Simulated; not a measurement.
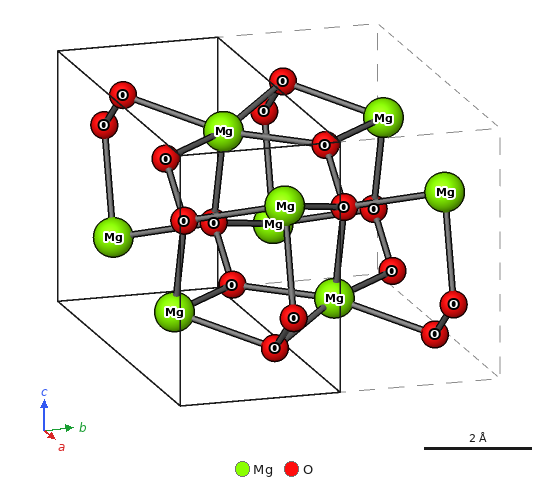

The figure gives a ball-and-stick picture of the atoms, viewed slightly off an axis. The solid frame is a single conventional unit cell within a 1×2×1 block.

MgO₂, space group Pnma (No. 62), a = 7.62 Å, b = 3.15 Å, c = 4.89 Å, α = 90.00°, β = 90.00°, γ = 90.00°.

Method: DFT PBEsol, scalar-relativistic, plane waves, PAW; plane waves to 420 eV, a 6×10×10 sampling of the Brillouin zone, Gaussian smearing of 0.1 eV, no spin polarisation.

**How large a gap does the method give, if there is one?**

An insulator at this level, with a gap of 3.04 eV on the k-mesh (the true edges may lie between mesh points, so the gap can be somewhat smaller).

Starting structure: a structure as deposited in the Crystallography Open Database, with elements exchanged, so it need not be a known form of the compound. It was relaxed with the program, DFT PBEsol, scalar-relativistic, plane waves, PAW.

Run time: the PBEsol cell relaxation behind this (12 atoms in its input) took 17 min of wall time on 2 threads of Arm Neoverse V1, with a peak memory of 0.85 GiB. The host was shared with other jobs. The program was a development build.
